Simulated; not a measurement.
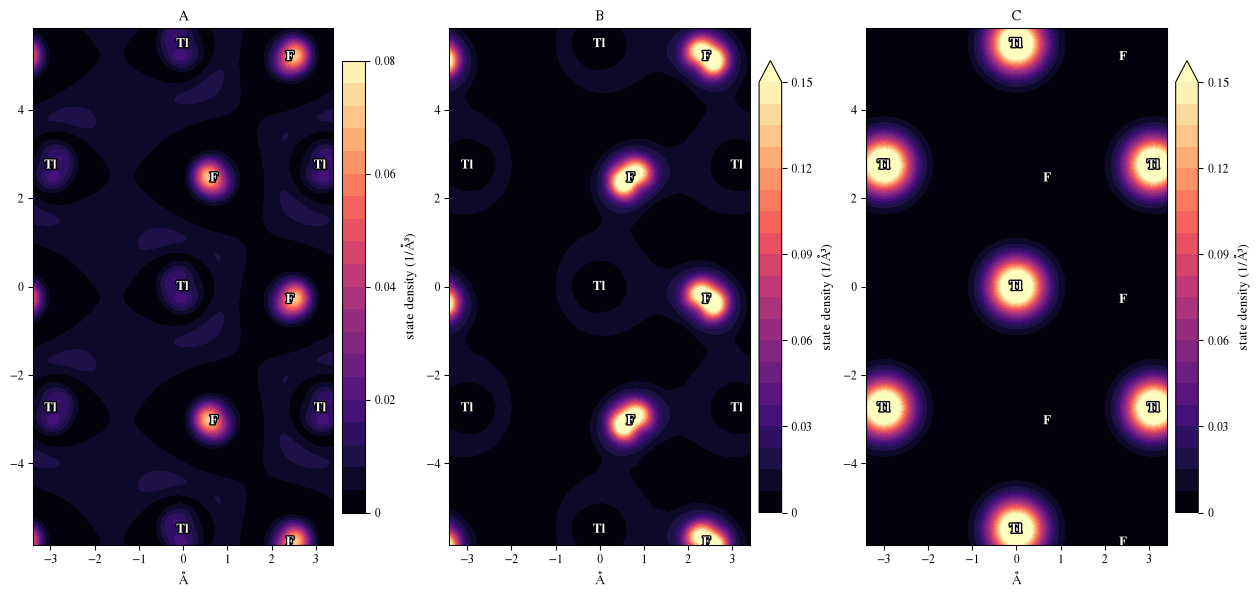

TlF: densities of the states in three energy windows, on the (001) plane of the conventional cell.

Space group Pbcm. Spin-orbit coupling, left out here, splits and shifts the levels of such heavy elements, by tenths of an eV up to several eV.

Level of theory: DFT r2SCAN, scalar-relativistic, plane waves, PAW.

In a PAW calculation such maps are meaningful between the atoms, not at the nuclei.

**The windows, about the valence-band maximum, are −9.41 to −8.93 eV, −5.2 to −3.5 eV and +3.4 to +4.0 eV. Which panel shows which?**

Panel A: +3.4 to +4.0 eV, the bottom of the conduction band, mainly Tl 6p (85 %).
Panel B: −5.2 to −3.5 eV, the lower third of the upper valence band, mainly F 2p (50 %) and Tl 6s (40 %).
Panel C: −9.41 to −8.93 eV, a separate group of bands, mainly Tl 5d (over 95 %).
The characters are Löwdin shares on a minimal set of atomic orbitals.

The run took 44 s on 2 threads of Arm Neoverse N1, with other jobs on the host, peak memory 0.92 GiB.
